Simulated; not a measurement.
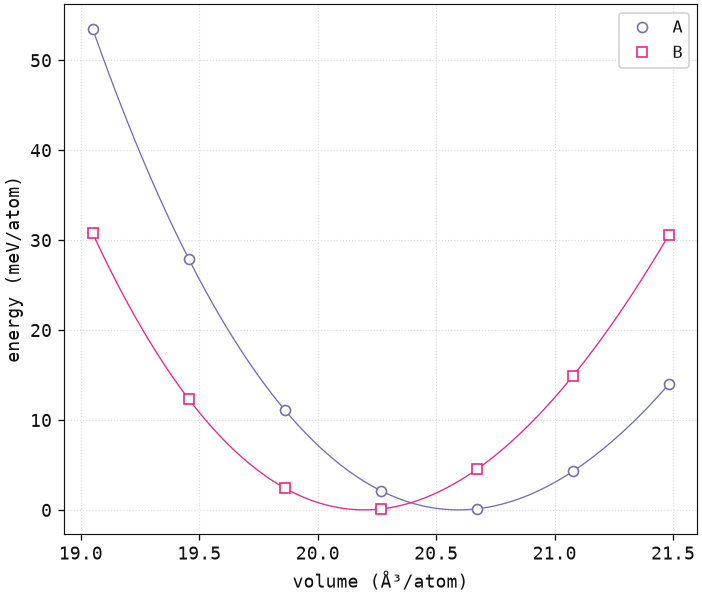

The figure compares two calculations of the energy against volume, each curve from its own zero. The first is for PtSe₂, space group P-3m1 (No. 164).

The cell holds 3 atoms.

Calculation: all-electron LAPW DFT, no spin polarisation; energies at scaled volumes of the given cell, shape and fractions fixed, counted from the fit's minimum, third-order Birch-Murnaghan fit. Level: PBEsol.

k mesh 8×8×5; occupations Fermi–Dirac; smearing width 0.05 eV; potentials all electron LAPW, scalar relativistic; program settings basis error eV/atom 0.002.

In the second, the level changes from PBEsol to LDA.

**Which of A and B is the second calculation, and what did the change do?**

B. The equilibrium volume falls from 20.59 to 20.20 Å³/atom (−1.9 %) and the bulk modulus rises from 127 to 135 GPa (+6.3 %).

For both, limits of the calculation: spin-orbit coupling left out, heavy elements; the atomic fractions, and in a volume scan the shape, are frozen while scaling, which makes layered, chain and framework solids too stiff.

V0 and the bulk modulus come from third-order Birch–Murnaghan fits.

Wall-clock times with 3 atoms in the input: LDA equation of state, 99 s; PBEsol equation of state, 1.7 min. They ran on 2 threads of Intel Xeon Platinum 8375C (Ice Lake). This isn't a like-for-like benchmark. The hosts were shared, so the times are rough. The program was a development build.
